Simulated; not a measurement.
Run report: InP3, single-point calculation (part 2 of 2)

Continued. System: InP3 (slab, 24 atoms in the cell). Method: DFT PBEsol, scalar-relativistic, plane waves, PAW, no spin polarisation; cutoff 420 eV, 7×5×1 k-mesh, Gaussian smearing of 0.1 eV. The structure derives from an entry of the Crystallography Open Database. It belongs to a series of runs on one base structure; here: (1 1 0) slab cut from the bulk.

Geometry of the input (Å; fractional positions):
```
5.3996  0.0000  0.0000
0.5754  7.8159  0.0000
0.0000  0.0000  24.4863
In 0.7267  0.2267  0.3063
In 0.2733  0.7733  0.3063
P  0.7588  0.7053  0.3063
P  0.2412  0.2947  0.3063
P  0.2053  0.4820  0.3740
P  0.7947  0.5180  0.3740
P  0.2053  0.9820  0.3903
P  0.7947  0.0180  0.3903
In 0.7267  0.7267  0.4580
In 0.2733  0.2733  0.4580
P  0.7588  0.2053  0.4580
P  0.2412  0.7947  0.4580
P  0.2053  0.9820  0.5257
P  0.7947  0.0180  0.5257
P  0.2053  0.4820  0.5420
P  0.7947  0.5180  0.5420
In 0.7267  0.2267  0.6097
In 0.2733  0.7733  0.6097
P  0.7588  0.7053  0.6097
P  0.2412  0.2947  0.6097
P  0.2053  0.4820  0.6775
P  0.7947  0.5180  0.6775
P  0.2053  0.9820  0.6937
P  0.7947  0.0180  0.6937
```

Output, continued
```
--- Forces (eV/Å), atoms counted from 1 ---
  atom   1  In     0.16150154     0.41108312     0.39530750
  atom   2  In    -0.16150154    -0.41108312     0.39530750
  atom   3  P      0.35639497    -0.06742942     0.10320740
  atom   4  P     -0.35639497     0.06742942     0.10320740
  atom   5  P      0.21603404    -0.34170259    -0.62212258
  atom   6  P     -0.21603404     0.34170259    -0.62212258
  atom   7  P      0.11187586     0.70082918     0.01403636
  atom   8  P     -0.11187586    -0.70082918     0.01403636
  atom   9  In     0.02489823     0.17221871     0.05505352
  atom  10  In    -0.02489823    -0.17221871     0.05505352
  atom  11  P      0.03642051     0.22331178     0.15011259
  atom  12  P     -0.03642051    -0.22331178     0.15011259
  atom  13  P      0.00881493     0.10342820    -0.16442667
  atom  14  P     -0.00881493    -0.10342820    -0.16442667
  atom  15  P     -0.12270238     0.27873244    -0.02195103
  atom  16  P      0.12270238    -0.27873244    -0.02195103
  atom  17  In     0.10605362     0.32258549     0.25362928
  atom  18  In    -0.10605362    -0.32258549     0.25362928
  atom  19  P      0.03220725     0.17740292     0.26947940
  atom  20  P     -0.03220725    -0.17740292     0.26947940
  atom  21  P     -0.07130017     0.39224830    -0.29894779
  atom  22  P      0.07130017    -0.39224830    -0.29894779
  atom  23  P     -2.46608284     0.64809205    -0.13338660
  atom  24  P      2.46608284    -0.64809205    -0.13338660
  max |Σ_I F_I| component: 1.73e-5 eV/Å
--- Stress (GPa, compression-positive) ---
       -1.504093       0.227743       0.000000
        0.227743      -1.039434       0.000000
        0.000000       0.000000      -0.417517
  P = ⅓ Tr σ = -0.9870 GPa (-9.870 kbar)
--- Band table (eV; the first three rows and the last of 18) ---
  k-point 0: bands = ["-13.3595", "-13.2875", "-13.2851", "-13.2424", "-13.2378", "-13.2112", "-13.1842", "-13.1603", "-13.1503", "-13.1498", "-13.1477", "-13.1352", "-13.1275", "-13.1163", "-13.1027", "-13.0906", "-13.0834", "-13.0567", "-13.0489", "-13.0388", "-13.0368", "-13.0286", "-13.0241", "-13.0058", "-12.9589", "-12.9353", "-12.9324", "-12.9230", "-12.9156", "-12.8972", "-12.8606", "-12.3196", "-11.7943", "-10.8454", "-10.5405", "-10.5330", "-10.2536", "-9.8832", "-9.5106", "-8.4339", "-7.5951", "-7.5793", "-7.2124", "-7.1028", "-6.6076", "-6.4710", "-6.2830", "-5.8200", "-5.1315", "-4.2172", "-4.1809", "-4.0858", "-3.9504", "-3.8244", "-3.7019", "-3.6754", "-3.1997", "-3.0716", "-2.9511", "-2.8896", "-2.3836", "-2.3380", "-2.1521", "-2.1359", "-2.0592", "-1.9063", "-1.8370", "-1.7593", "-1.5662", "-1.4574", "-1.2004", "-0.9798", "-0.8068", "-0.6259", "-0.6054", "-0.4689", "-0.3196", "-0.0508", "0.1301", "0.2703", "0.3456", "0.3477", "0.6886", "1.0819", "1.2938", "1.4093", "1.7056", "1.8695", "2.1359", "2.5402", "2.6281", "3.0887", "3.6528", "3.6627", "3.8023", "3.9231", "3.9779", "4.2335", "4.3650", "4.3919", "4.7872", "4.9526", "5.1862", "5.2870", "5.4119", "5.4778", "5.5623", "5.7259"]
  k-point 1: bands = ["-13.3540", "-13.2925", "-13.2759", "-13.2506", "-13.2366", "-13.2128", "-13.1869", "-13.1624", "-13.1576", "-13.1503", "-13.1470", "-13.1366", "-13.1231", "-13.1151", "-13.1011", "-13.0921", "-13.0842", "-13.0615", "-13.0509", "-13.0481", "-13.0341", "-13.0265", "-13.0244", "-13.0082", "-12.9565", "-12.9429", "-12.9299", "-12.9174", "-12.9158", "-12.8994", "-12.7903", "-12.3136", "-11.8522", "-10.9208", "-10.6951", "-10.3739", "-10.2640", "-9.8576", "-9.4851", "-8.3237", "-7.5792", "-7.5460", "-7.2887", "-7.1166", "-6.5869", "-6.5106", "-6.3411", "-5.9206", "-4.9315", "-4.1797", "-4.1460", "-4.0060", "-3.9549", "-3.8402", "-3.6141", "-3.5409", "-3.2779", "-3.1158", "-2.9437", "-2.7435", "-2.4612", "-2.3899", "-2.3518", "-2.1749", "-2.1055", "-2.0122", "-1.9304", "-1.6110", "-1.5172", "-1.3304", "-1.2203", "-1.1044", "-0.8653", "-0.6879", "-0.6255", "-0.4934", "-0.4693", "-0.3380", "0.1052", "0.2497", "0.2570", "0.5666", "0.9405", "1.0008", "1.0420", "1.4709", "1.6338", "1.8902", "2.1953", "2.6406", "2.9234", "3.0814", "3.5423", "3.7790", "3.8955", "4.0105", "4.1376", "4.2922", "4.3813", "4.5440", "4.6695", "4.9428", "5.0185", "5.2537", "5.5102", "5.5927", "5.6792", "5.7933"]
  k-point 2: bands = ["-13.3422", "-13.3000", "-13.2628", "-13.2580", "-13.2359", "-13.2194", "-13.1937", "-13.1745", "-13.1568", "-13.1511", "-13.1450", "-13.1398", "-13.1177", "-13.1116", "-13.1004", "-13.0940", "-13.0855", "-13.0720", "-13.0559", "-13.0482", "-13.0315", "-13.0272", "-13.0209", "-13.0137", "-12.9550", "-12.9479", "-12.9256", "-12.9192", "-12.9113", "-12.9047", "-12.6266", "-12.3819", "-11.9145", "-11.0628", "-10.7247", "-10.3680", "-10.2500", "-9.8015", "-9.4486", "-8.0471", "-7.6990", "-7.4656", "-7.4261", "-7.0845", "-6.6075", "-6.5718", "-6.3398", "-6.0808", "-4.5973", "-4.2763", "-4.0254", "-4.0107", "-3.8188", "-3.7049", "-3.5289", "-3.3442", "-3.3030", "-3.1223", "-3.0295", "-2.8134", "-2.6506", "-2.5245", "-2.4145", "-2.2713", "-2.1324", "-2.0494", "-1.8053", "-1.6063", "-1.4577", "-1.3333", "-1.3010", "-1.2014", "-0.9450", "-0.8076", "-0.7604", "-0.6104", "-0.5022", "-0.3150", "-0.0571", "0.0131", "0.1983", "0.5424", "0.8071", "1.0417", "1.2821", "1.5023", "1.5499", "1.8989", "2.4282", "2.6042", "2.8928", "3.4260", "3.5677", "4.0079", "4.1562", "4.1967", "4.2470", "4.3743", "4.4996", "4.6021", "4.6237", "4.7427", "5.0750", "5.3562", "5.4789", "5.5276", "5.6820", "5.7280"]
  k-point 17: bands = ["-13.3204", "-13.2881", "-13.2359", "-13.2173", "-13.2068", "-13.1964", "-13.1726", "-13.1634", "-13.1538", "-13.1483", "-13.1444", "-13.1344", "-13.1267", "-13.0978", "-13.0921", "-13.0760", "-13.0683", "-13.0632", "-13.0513", "-13.0430", "-13.0353", "-13.0274", "-13.0226", "-13.0146", "-12.9890", "-12.9372", "-12.9327", "-12.9286", "-12.9171", "-12.9078", "-12.3115", "-11.9939", "-11.5557", "-11.1019", "-10.7957", "-10.6183", "-10.2934", "-10.0075", "-9.6956", "-8.3020", "-8.1500", "-7.8920", "-7.6453", "-7.5947", "-7.1586", "-7.0312", "-6.6421", "-6.3699", "-5.4367", "-5.3520", "-4.4863", "-4.2867", "-3.9012", "-3.7305", "-3.5930", "-3.2995", "-3.2252", "-2.9303", "-2.6015", "-2.4899", "-2.1869", "-2.0521", "-2.0032", "-1.8645", "-1.5797", "-1.3676", "-1.1510", "-1.0334", "-0.8419", "-0.7181", "-0.5733", "-0.4717", "-0.2698", "-0.1416", "-0.0216", "0.1033", "0.2266", "0.3921", "0.5151", "0.7496", "0.7945", "1.0489", "1.1982", "1.2476", "1.4852", "1.6832", "2.0593", "2.3638", "2.4847", "3.0545", "3.1247", "3.3051", "3.4702", "3.6339", "3.6574", "3.7906", "3.8937", "4.0815", "4.1076", "4.2094", "4.2689", "4.5060", "4.5510", "4.6677", "4.7555", "4.8448", "4.8976", "5.1536"]
```

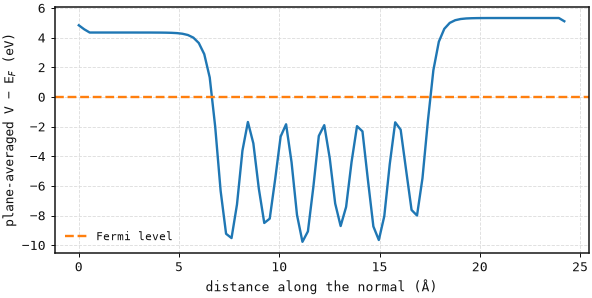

**Figure 1.** Plane average of the electrostatic potential energy of an electron across the cell, from the Fermi level. The vacuum level lies 5.33 eV above the Fermi level on the upper side and 4.35 eV on the lower.

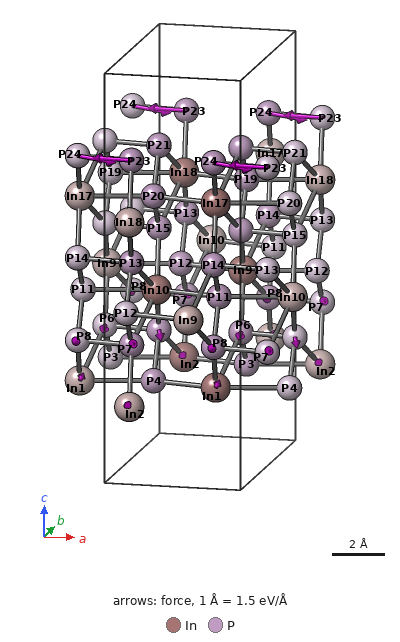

**Figure 2.** Forces on the atoms as pink arrows (ball-and-stick view of the cell of the calculation, with the vacuum cut short, seen slightly off an axis; neighbours outside the cell are drawn fainter; atoms are numbered from 1 in the order of the input). The largest act on P23, P24 (2.55 eV/Å). The geometry is not a stationary point of this energy.

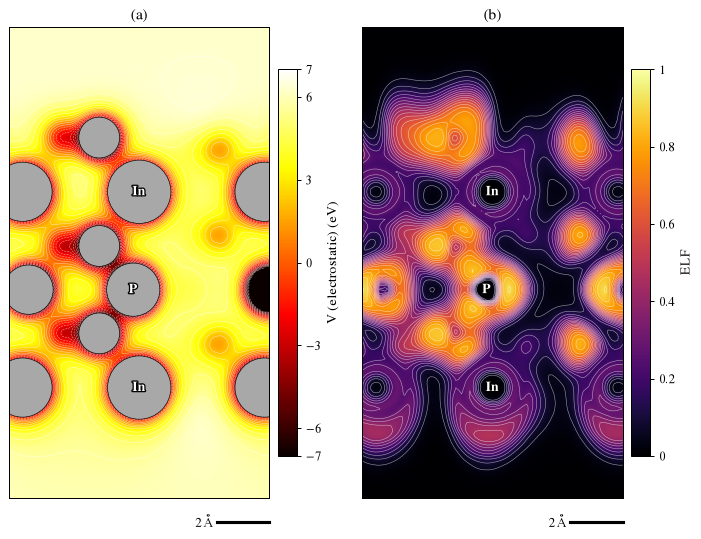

**Figure 3.** (a) electrostatic potential energy of an electron; (b) electron localisation function on the (110) plane of the calculation cell, a cut from vacuum to vacuum. Grey discs, where drawn, cover atomic cores. The plotted fields are those of the smooth pseudo-waves, so they aren't physical inside the PAW spheres.

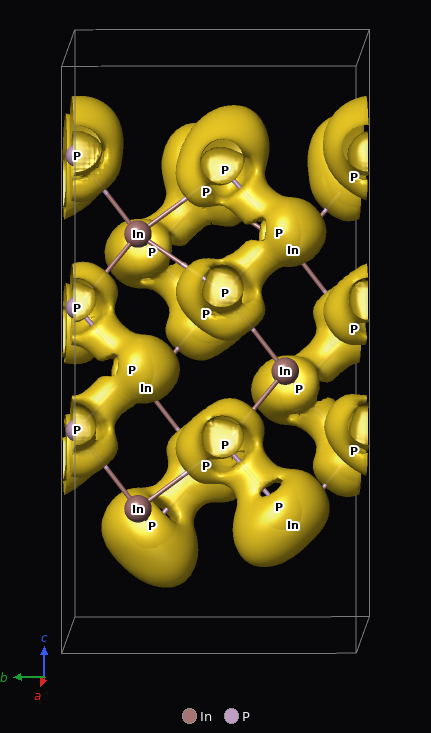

**Figure 4.** Isosurface of the ELF at 0.7 (yellow), seen at an oblique angle. Core shells and regions of very low density are left out. Sticks mark near contacts. In–P (2.64 Å): the ELF is about 0.50 at the midpoint.

Timing: the PBEsol single point behind this (24 atoms in its input) took 4 min of wall time on 2 threads of Intel Xeon Platinum 8259CL (Skylake/Cascade Lake), with a peak memory of 2.5 GiB. Command: `dft run input.yaml --threads 2 --pin off --max-ram 5120MiB --backend cpu --events-out ev --progress --plain --runs-dir out`. The host was shared, and the program was a development build.
